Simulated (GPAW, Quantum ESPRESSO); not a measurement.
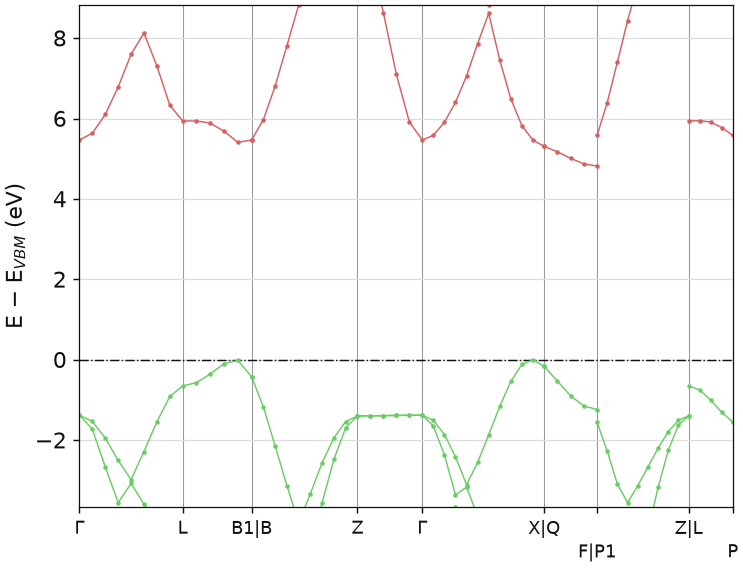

Band structure. Energies are counted from the top of the valence band.

Q: Which system does the plot belong to?
A. BN, space group R3m, 2 atoms in the primitive cell (a = 2.502 Å, c = 10.119 Å (hexagonal axes)); r2SCAN
B. NiAs-type HfC, space group P6_3/mmc, 4 atoms in the cell (a = 3.343 Å, c = 5.203 Å (hexagonal axes)); PBEsol
C. fluorite-type PbF2, space group Fm-3m (No. 225), 3 atoms in the primitive cell (cubic a = 5.927 Å); PBEsol

A: A. The material is gapped. The gap along this path is 4.82 eV and indirect, from the valence-band top between Γ and X to the conduction-band bottom at F; the smallest direct gap is 5.43 eV, between L and B1. The direct gaps are 7.13 eV at P, 6.59 eV at L and 6.85 eV at Γ. A rhombohedral lattice: the path Γ–L–B1|B–Z–Γ–X|Q–F|P1–Z|L–P runs through the special points of its Brillouin zone.

Method: r2SCAN, SG15 PBE 1.2, no spin polarisation, no spin-orbit coupling, 9×9×9 k mesh, 1197 eV cutoff, Fermi-Dirac smearing of 0.05 eV (Quantum ESPRESSO 7.5).

The potentials were made for another functional. LDA, GGA and most meta-GGA functionals understate gaps. The usual form of BN is layered hexagonal. In reduced coordinates of the cell that was run, L is (0.5, 0, 0), B1 is (0.5, 0.197, −0.197), B is (0.803, 0.5, 0.197), Z is (0.5, 0.5, 0.5), X is (0.349, 0, −0.349), Q is (0.651, 0.349, 0), F is (0.5, 0.5, 0), P1 is (0.651, 0.651, 0.197) and P is (0.803, 0.349, 0.349).

Wall-clock times: r2SCAN band structure in Quantum ESPRESSO (2 atoms), 2.7 min on 4 MPI ranks. They ran on Arm Neoverse V2. The times give a sense of scale. The hosts were shared with other jobs.
